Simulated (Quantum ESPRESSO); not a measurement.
# Si (P6_3/mmc) in Quantum ESPRESSO: single point with PBEsol

Aim: the single point of Si with PBEsol.

All numbers are computed with Quantum ESPRESSO 7.5; they aren't measurements. Logs are shortened: lines on timing, memory, paths and dates and some standing lists are left out, and cuts for length are marked.

**1. The crystal as given**

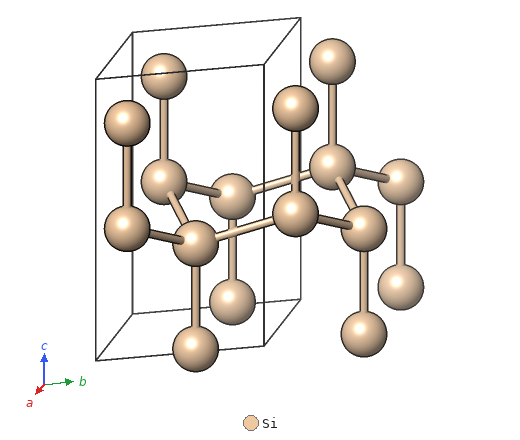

The structure, seen slightly off an axis (silicon light orange).

This isn't the form of Si at room conditions, which is diamond.

**2. Single point, PBEsol**

The input, scf.in:

```
&CONTROL
  calculation = 'scf'
  prefix = 'pwscf'
  outdir = './tmp'
  pseudo_dir = './pseudo'
/
&SYSTEM
  ibrav = 0
  nat = 4
  ntyp = 1
  ecutwfc = 36
  nbnd = 14
  occupations = 'smearing'
  smearing = 'fd'
  degauss = 0.00367493
  force_symmorphic = .true.
/
&ELECTRONS
  conv_thr = 8d-10
  electron_maxstep = 120
  mixing_beta = 0.5
/
ATOMIC_SPECIES
Si    28.0850 Si.upf
CELL_PARAMETERS angstrom
   3.8313174605    0.0000000000    0.0000000000
  -1.9156587303    3.3180182508    0.0000000000
   0.0000000000    0.0000000000    6.3326220002
ATOMIC_POSITIONS crystal
Si     0.6666666667    0.3333333333    0.9369905000
Si     0.3333333333    0.6666666667    0.4369905000
Si     0.6666666667    0.3333333333    0.5630095000
Si     0.3333333333    0.6666666667    0.0630095000
K_POINTS automatic
12 12 8 0 0 0
```

The input, nscf.in:

```
&CONTROL
  calculation = 'nscf'
  prefix = 'pwscf'
  outdir = './tmp'
  pseudo_dir = './pseudo'
/
&SYSTEM
  ibrav = 0
  nat = 4
  ntyp = 1
  ecutwfc = 36
  nbnd = 38
  occupations = 'fixed'
  force_symmorphic = .true.
/
&ELECTRONS
  conv_thr = 1d-08
  diago_full_acc = .true.
  diago_thr_init = 1d-06
/
ATOMIC_SPECIES
Si    28.0850 Si.upf
CELL_PARAMETERS angstrom
   3.8313174605    0.0000000000    0.0000000000
  -1.9156587303    3.3180182508    0.0000000000
   0.0000000000    0.0000000000    6.3326220002
ATOMIC_POSITIONS crystal
Si     0.6666666667    0.3333333333    0.9369905000
Si     0.3333333333    0.6666666667    0.4369905000
Si     0.6666666667    0.3333333333    0.5630095000
Si     0.3333333333    0.6666666667    0.0630095000
K_POINTS automatic
12 12 8 0 0 0
```

Potentials or basis: PseudoDojo 0.4.1 SR PBEsol standard.

Command:

```bash
> OMP_NUM_THREADS=1 pw.x -in scf.in > scf.out
> OMP_NUM_THREADS=1 pw.x -in nscf.in > nscf.out
```

scf.out:

```text
This program is part of the open-source Quantum ESPRESSO suite
     for quantum simulation of materials; please cite
[... 9 lines left out ...]
     --------------------
     sticks:   dense  smooth     PW     G-vecs:    dense   smooth      PW
     Sum         511     511    163                15891    15891    2695

     Using Slab Decomposition

     bravais-lattice index     =            0
     lattice parameter (alat)  =       7.2401  a.u.
     unit-cell volume          =     543.2592 (a.u.)^3
     number of atoms/cell      =            4
     number of atomic types    =            1
     number of electrons       =        16.00
     number of Kohn-Sham states=           14
     kinetic-energy cutoff     =      36.0000  Ry
     charge density cutoff     =     144.0000  Ry
     scf convergence threshold =      8.0E-10
     mixing beta               =       0.5000
     number of iterations used =            8  plain     mixing
     Exchange-correlation= PBESOL
                           (   1   4  10   8   0   0   0)

     celldm(1)=   7.240141  celldm(2)=   0.000000  celldm(3)=   0.000000
     celldm(4)=   0.000000  celldm(5)=   0.000000  celldm(6)=   0.000000

     crystal axes: (cart. coord. in units of alat)
               a(1) = (   1.000000   0.000000   0.000000 )
               a(2) = (  -0.500000   0.866025   0.000000 )
               a(3) = (   0.000000   0.000000   1.652858 )

     reciprocal axes: (cart. coord. in units 2 pi/alat)
               b(1) = (  1.000000  0.577350 -0.000000 )
               b(2) = (  0.000000  1.154701  0.000000 )
               b(3) = (  0.000000 -0.000000  0.605013 )

     PseudoPot. # 1 for Si read from file:
     Si.upf
     Pseudo is Norm-conserving + core correction, Zval =  4.0
     Generated using ONCVPSP code by D. R. Hamann
     Using radial grid of 1510 points,  6 beta functions with:
                l(1) =   0
                l(2) =   0
                l(3) =   1
                l(4) =   1
                l(5) =   2
                l(6) =   2

     atomic species   valence    mass     pseudopotential
     Si                4.00    28.08500     Si( 1.00)

     12 Sym. Ops., with inversion, found

   Cartesian axes

     site n.     atom                  positions (alat units)
         1        Si     tau(   1) = (   0.5000000   0.2886751   1.5487118  )
         2        Si     tau(   2) = (  -0.0000000   0.5773503   0.7222830  )
         3        Si     tau(   3) = (   0.5000000   0.2886751   0.9305745  )
         4        Si     tau(   4) = (  -0.0000000   0.5773503   0.1041457  )

     number of k points=   131  Fermi-Dirac smearing, width (Ry)=  0.0037

     Number of k-points >= 100: set verbosity='high' to print them.

     Dense  grid:    15891 G-vectors     FFT dimensions: (  27,  27,  45)

     Initial potential from superposition of free atoms

     starting charge      15.9976, renormalised to      16.0000
     Starting wfcs are   16 randomized atomic wfcs

     Self-consistent Calculation

     iteration #  1     ecut=    36.00 Ry     beta= 0.50
     Davidson diagonalization with overlap
     ethr =  1.00E-02,  avg # of iterations =  4.4

     Threshold (ethr) on eigenvalues was too large:
     Diagonalizing with lowered threshold

     Davidson diagonalization with overlap
     ethr =  6.24E-04,  avg # of iterations =  2.3

     total energy              =     -33.85004548 Ry
     estimated scf accuracy    <       0.10845052 Ry

     iteration #  2     ecut=    36.00 Ry     beta= 0.50
     Davidson diagonalization with overlap
     ethr =  6.78E-04,  avg # of iterations =  1.0

     total energy              =     -33.84817932 Ry
     estimated scf accuracy    <       0.01753912 Ry

     iteration #  3     ecut=    36.00 Ry     beta= 0.50
     Davidson diagonalization with overlap
     ethr =  1.10E-04,  avg # of iterations =  4.0

     total energy              =     -33.84921389 Ry
     estimated scf accuracy    <       0.00029215 Ry

     iteration #  4     ecut=    36.00 Ry     beta= 0.50
     Davidson diagonalization with overlap
     c_bands:  1 eigenvalues not converged
     c_bands:  1 eigenvalues not converged
     c_bands:  1 eigenvalues not converged
     c_bands:  2 eigenvalues not converged
     c_bands:  1 eigenvalues not converged
     c_bands:  1 eigenvalues not converged
     ethr =  1.83E-06,  avg # of iterations =  8.1

     total energy              =     -33.84928308 Ry
     estimated scf accuracy    <       0.00000247 Ry

     iteration #  5     ecut=    36.00 Ry     beta= 0.50
     Davidson diagonalization with overlap
     ethr =  1.54E-08,  avg # of iterations =  3.0

     total energy              =     -33.84928439 Ry
     estimated scf accuracy    <       0.00000011 Ry

     iteration #  6     ecut=    36.00 Ry     beta= 0.50
     Davidson diagonalization with overlap
     ethr =  6.99E-10,  avg # of iterations =  2.6

     total energy              =     -33.84928441 Ry
     estimated scf accuracy    <       0.00000003 Ry

     iteration #  7     ecut=    36.00 Ry     beta= 0.50
     Davidson diagonalization with overlap
     ethr =  1.82E-10,  avg # of iterations =  1.9

     total energy              =     -33.84928442 Ry
     estimated scf accuracy    <          9.6E-10 Ry

     iteration #  8     ecut=    36.00 Ry     beta= 0.50
     Davidson diagonalization with overlap
     ethr =  6.00E-12,  avg # of iterations =  3.7

     End of self-consistent calculation

     Number of k-points >= 100: set verbosity='high' to print the bands.

     the Fermi energy is     6.5096 ev

!    total energy              =     -33.84928442 Ry
     estimated scf accuracy    <          9.2E-11 Ry
     smearing contrib. (-TS)   =      -0.00001395 Ry
     internal energy E=F+TS    =     -33.84927047 Ry

     The total energy is F=E-TS. E is the sum of the following terms:
     one-electron contribution =       9.72606220 Ry
     hartree contribution      =       2.20020854 Ry
     xc contribution           =     -12.28538751 Ry
     ewald contribution        =     -33.49015370 Ry

     convergence has been achieved in   8 iterations

=------------------------------------------------------------------------------=
   JOB DONE.
=------------------------------------------------------------------------------=
```

nscf.out:

```text
This program is part of the open-source Quantum ESPRESSO suite
     for quantum simulation of materials; please cite
         "P. Giannozzi et al., J. Phys.:Condens. Matter 21 395502 (2009);
         "P. Giannozzi et al., J. Phys.:Condens. Matter 29 465901 (2017);
         "P. Giannozzi et al., J. Chem. Phys. 152 154105 (2020);
     in publications or presentations arising from this work. More details at

[... 76 lines left out ...]

     End of band structure calculation

     Number of k-points >= 100: set verbosity='high' to print the bands.

     highest occupied, lowest unoccupied level (ev):     6.3824    6.6858

=------------------------------------------------------------------------------=
   JOB DONE.
=------------------------------------------------------------------------------=
```

It took 2.5 min on 1 thread of Arm Neoverse V1, shared host; peak memory 0.09 GiB.

Results:

```yaml
Band_gap_on_the_k_mesh_mean-field_level: 0.30 eV, indirect (least direct gap 0.94 eV)
```

A k mesh can miss the band edges.
